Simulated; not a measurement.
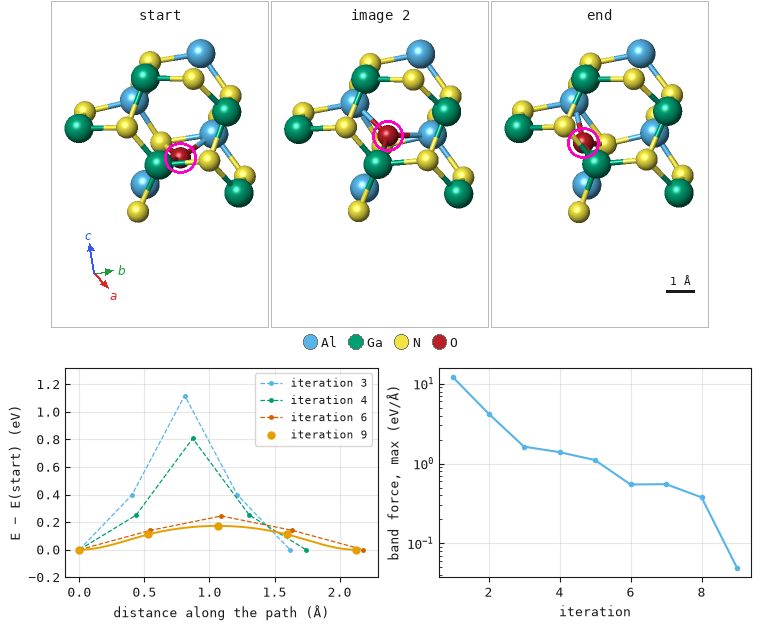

A search for the minimum-energy path of a defect cell of composition Al$_{4}$Ga$_{4}$N$_{8}$O (17 atoms in the cell) by the nudged elastic band. Images are numbered from 0 (start) to 4 (end). The plot follows the band through its iterations. The picture is a ball-and-stick view of the atoms within 3.7 Å of the middle of the path, seen from a free direction. The moving atom is ringed, with any periodic copies. Bonds to atoms that aren't drawn are left out.

Computed with an electronic-structure code, DFT PBE, scalar-relativistic, plane waves, PAW. Run with plane-wave cutoff 420 eV; k-point mesh 2 × 2 × 2; Gaussian smearing 0.02 eV; 3 movable images; climbing image.

Q: Did the band converge, and can the barrier be trusted?

A: The run is converged, with reservations. The band converged in 9 iterations. The largest component of the band force went from 12 to 0.049 eV/Å. The climbing image converged on the top of the path. Its curvatures weren't checked. The first iteration put the highest image at 2.403 eV. The barrier is about 0.173 eV in both directions, with image 2 at the top; the ends have the same energy.

Limits of the set-up: the periodic images lie only 6.0 Å apart, so the values are limited by the cell's size.

A run of the PBE path search behind this (17 atoms in its input) took 18 s on 4 threads of AMD EPYC 9R45 (Zen 5), with a peak memory of 0.93 GiB. Launch command: `dft run input.yaml --threads 4 --pin off --max-ram 10240MiB --backend cpu --events-out ev --progress --plain --runs-dir out`. The host was shared with other jobs. The program was a development build.
